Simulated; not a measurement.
# Calculations on HfH2

**1. Vibrations**

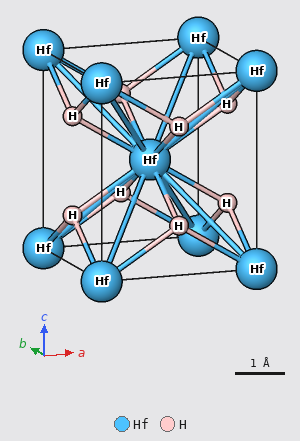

Normal modes of a crystal of HfH2 at 0.98 times its rest volume, space group I4/mmm (No. 139), at the zone centre. A ball-and-stick model of the conventional cell (2 times the calculation's cell), seen slightly off an axis. Lengths and directions refer to the drawn axes.

The calculation used an electronic-structure code, DFT PBEsol, scalar-relativistic, plane waves, PAW. Set-up: plane-wave cutoff 420 eV; k-point mesh 16 × 16 × 16; occupations fermi dirac; smearing width 0.15 eV; no spin polarisation.

The frequencies depend somewhat on the k-mesh and the smearing.

Give the spectrum at this point.

The calculation's cell holds 3 atoms, so there are 6 optical modes, in 4 levels. The optical modes span E_u + A₂u + E_g + B₁g. No level is unstable.

```tsv
level	symmetry	frequency (cm⁻¹)	activity
1	E_u	1114	infrared-active
2	A₂u	1173	infrared-active
3	E_g	1284	Raman-active
4	B₁g	1390	Raman-active
```

In this calculation the crystal has no gap, so free carriers would screen its infrared response.

The modes drawn as arrows (one member of each degenerate set):

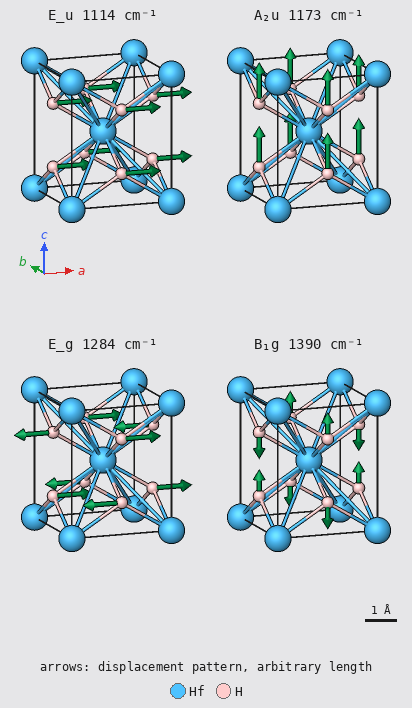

**2. One mode**

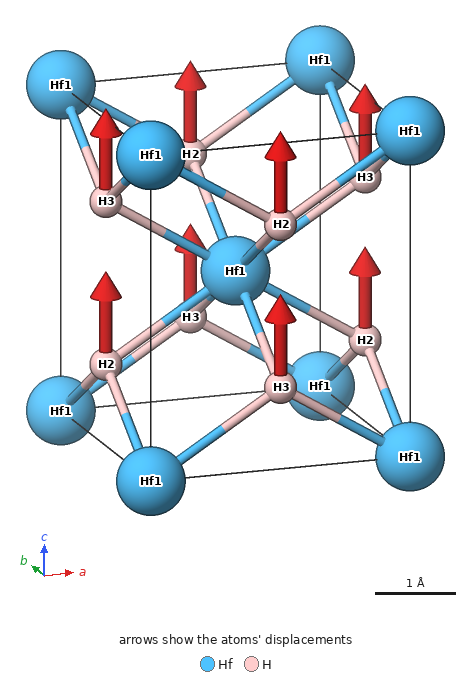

One vibrational mode of crystalline HfH2 at the zone centre. The red arrows give the relative displacements of the atoms. A ball-and-stick model of the conventional cell (2 times the calculation's cell), seen slightly off an axis. Lengths and directions refer to the drawn axes.

Level of theory: DFT PBEsol, scalar-relativistic, plane waves, PAW.

Input
```yaml
crystal:
  lattice:
    - [-1.7279355588, 1.7279355588, 2.1325904494]
    - [1.7279355588, -1.7279355588, 2.1325904494]
    - [1.7279355588, 1.7279355588, -2.1325904494]
  atoms:
    - { symbol: Hf, position: [0.0, 0.0, 0.0] }
    - { symbol: H, position: [0.75, 0.25, 0.5] }
    - { symbol: H, position: [0.25, 0.75, 0.5] }
basis:
  ecutwfc: 420
kpoints:
  mp_grid: { grid: [16, 16, 16] }
hamiltonian:
  xc: pbesol
scf:
  occupations: { method: fermi_dirac, width: 0.15 }
output:
  eigenvalues: true
phonons:
  method: dfpt
  eigenvectors: true
```

Command:
```bash
dft run input.yaml --threads 1 --pin off --max-ram 3072MiB --backend cpu --events-out ev --progress --plain --runs-dir out
```

The frequencies depend somewhat on the k-mesh and the smearing.

**What mode is this, and where does it lie in the spectrum?**

This is the A₂u mode at 34.4 THz, optical level 2 of 4, counted from below, infrared-active by symmetry. The Hf atoms hardly move; the H sublattice moves as a whole against them, along c; the kinetic energy is shared as H 99 %, Hf 1 %. In this calculation the crystal has no gap, so free carriers would screen its infrared response.

**3. Softest mode**

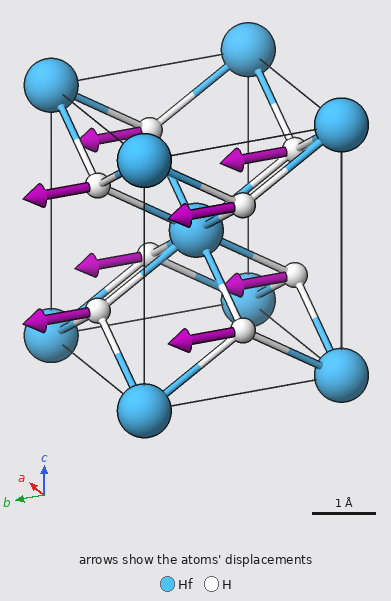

The lowest optical mode of solid HfH2 at 1.02 times its rest volume, space group I4/mmm (No. 139), at the zone centre. The purple arrows are the displacements of the atoms (eigenvector over the root of the mass), of arbitrary overall length and sign. A ball-and-stick model of the conventional cell (2 times the calculation's cell), seen from a free direction. Lengths and directions refer to the drawn axes.

All numbers below come from an electronic-structure code, DFT PBEsol, scalar-relativistic, plane waves, PAW.

The input:
```yaml
crystal:
  lattice:
    - [-1.73557951, 1.73557951, 2.1561237683]
    - [1.73557951, -1.73557951, 2.1561237683]
    - [1.73557951, 1.73557951, -2.1561237683]
  atoms:
    - { symbol: Hf, position: [0.0, 0.0, 0.0] }
    - { symbol: H, position: [0.75, 0.25, 0.5] }
    - { symbol: H, position: [0.25, 0.75, 0.5] }
basis:
  ecutwfc: 420
kpoints:
  mp_grid: { grid: [16, 16, 16] }
hamiltonian:
  xc: pbesol
scf:
  occupations: { method: fermi_dirac, width: 0.15 }
output:
  eigenvalues: true
phonons:
  method: dfpt
  eigenvectors: true
```

Run as
```bash
dft run input.yaml --threads 1 --pin off --max-ram 3072MiB --backend cpu --events-out ev --progress --plain --runs-dir out
```

The frequencies depend somewhat on the k-mesh and the smearing.

Question: Is this crystal at a minimum with respect to the drawn distortion?

Answer: Yes: this softest mode has a real frequency, and so have all others here. That speaks for this wave vector alone: the rest of the zone isn't judged here. This is the E_u mode (doubly degenerate; one member of the set is drawn) at 1048 cm⁻¹, the lowest optical level, infrared-active by symmetry. The Hf atoms hardly move; the H sublattice moves as a whole against them, along b; it stretches short H–Hf bonds (2.04 Å); the kinetic energy is shared as H 99 %, Hf 1 %. In this calculation the crystal has no gap, so free carriers would screen its infrared response.

Timing: 3 timed runs behind this (PBEsol phonon) took 64 s to 1.7 min of wall time each, on one thread of AMD EPYC 7R43 (Zen 3) or Intel Xeon 6975P-C (Granite Rapids). The hosts were shared with other jobs. The program was a development build.
